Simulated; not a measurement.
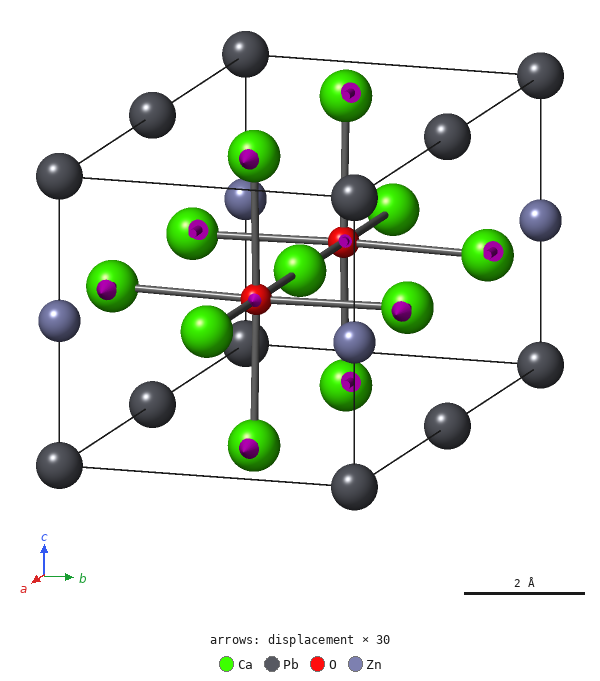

This is a relaxation of solid Ca6ZnPb2O2 (set up in Pmmm). The starting structure is drawn; purple arrows show the displacements (the part carried along by the change of the cell is left out), 30 times their true length.

Style: ball-and-stick. Shown: the cell of the calculation, slightly off an axis.

Case: 1 Zn put on empty site 1 of 2 host cells, relaxed.

All numbers below come from DFT PBE+D3(BJ), scalar-relativistic, plane waves, PAW. (plane-wave cutoff 420 eV; k-point mesh 4 × 6 × 6; occupations gaussian; smearing width 0.1 eV; no spin polarisation; cell and atoms relaxed; force threshold 0.025 eV/Å; at most 70 steps)

Atoms of which element are displaced furthest, and by how much?

Calcium: up to 0.020 Å, against 0.007 Å for oxygen.

What happened in the run?

The largest moves relative to the cell, 0.020 Å, are those of Ca atoms. Largest moves by element: Ca 0.020 Å, O 0.007 Å. Pb and Zn stay in place. The volume changes by −0.4 %, with a 9.878 → 9.839 Å (−0.4 %), b 5.224 → 5.109 Å (−2.2 %), c 4.980 → 5.090 Å (+2.2 %). Among the contacts that change: Ca–O 2.619 → 2.560 Å, Ca–Zn 2.612 → 2.554 Å, Ca–O 2.493 → 2.549 Å, Pb–Zn 2.490 → 2.545 Å. The space group stays Pmmm (No. 47). After 4 accepted moves (6 points after the start) the energy has fallen by 5.1 meV per atom. Largest force component: 0.13 eV/Å at the start, 0.0028 eV/Å at the end. The pressure goes from −0.09 to −0.01 GPa. At 2 points the geometry stayed and the basis and grid were re-selected for the new cell (energy shift of 0.1 meV per atom at most each time).

Timing: the PBE+D3(BJ) cell relaxation behind this (11 atoms in its input) took 3.6 min on 2 threads of Intel Xeon Platinum 8375C (Ice Lake), with a peak memory of 1 GiB. Command: `dft run input.yaml --threads 2 --pin off --max-ram 5120MiB --backend cpu --events-out ev --progress --plain --runs-dir out`. The machine was shared, so the time is rough. The program was a development build.
